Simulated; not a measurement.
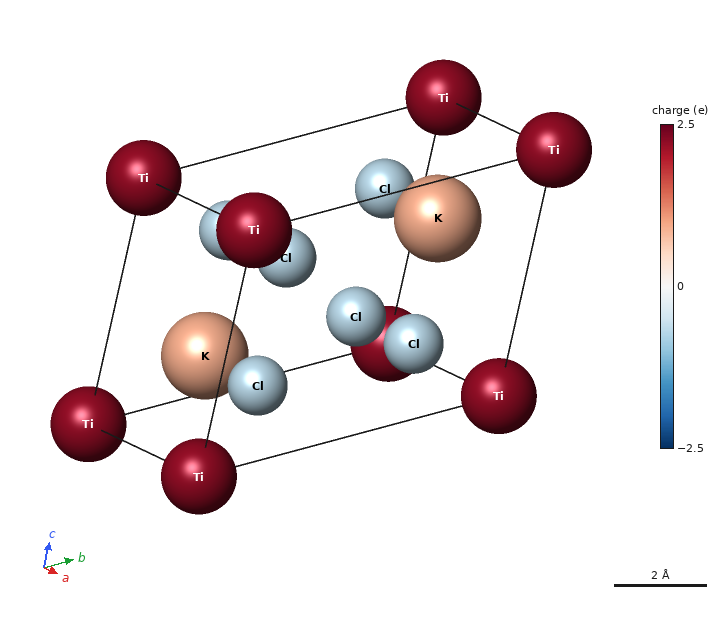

Spheres-only drawing of the structure, looking slightly off an axis. The simulation cell is outlined; an atom on or near a face, edge or corner is repeated at each equivalent position. The atoms of this K$_{2}$TiCl$_{6}$ cell are coloured by their Bader charge.

The calculation used an electronic-structure code, DFT, PAW plane waves, HSE06, with plane-wave cutoff 420 eV, a 2×2×2 k-point grid, Fermi-Dirac smearing of 0.1 eV, no spin polarisation.

Question: Who donates electrons here and who accepts them?

Answer: Most positive: Ti; most negative: Cl. Charges: about K +0.9 e; Ti +2.2 e; Cl -0.7 e.

This is a structure as deposited in the Crystallography Open Database, scaled to 102.7 % of the listed volume, not relaxed. It was run through an electronic-structure code as a DFT input.

Time and hardware: the run behind this (9 atoms in its input) needed 46 s (wall time) on 2 threads of Arm Neoverse V2, with a peak memory of 1.3 GiB. The host was shared, and the program was a development build.
